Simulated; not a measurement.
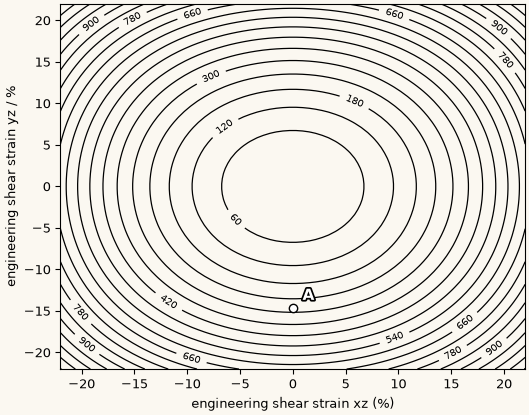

Ir (Fm-3m, No. 225; 1 atom in the cell). The energy is mapped over two homogeneous strains (x, y and z along the cube axes). First axis: engineering shear strain xz. Second axis: engineering shear strain yz. Nothing is relaxed (symmetry fixes all fractional coordinates). Grid: 7 × 7 points; 10 points were computed and 39 follow by symmetry. Points are written as (first, second). Energies: meV/atom, counted from the lowest grid point. All numbers below come from an electronic-structure code, DFT LDA, scalar-relativistic, plane waves, PAW. Settings: cutoff 420 eV, k-mesh 20×20×20, gaussian smearing 0.15 eV, no spin polarisation.

In the figure: contour lines labelled in meV/atom, the point A. Between grid points the surface is interpolated.

### Which way does the force act at A, and how strong is it?

A, at (0.0 %, −14.7 %), is not a stationary point. The computed force is nearly zero along engineering shear strain xz and 38 meV/atom for each 1 % towards larger values of engineering shear strain yz.

PAW datasets: the set soft_1.

A run of the calculation behind this took 3.2 min of wall time on one thread of Intel Xeon 6975P-C (Granite Rapids). Command: `dft run input.yaml --threads 1 --pin off --max-ram 2048MiB --backend cpu --events-out ev --progress --plain --runs-dir out`. The host was shared, so the time is rough. The program was a development build.
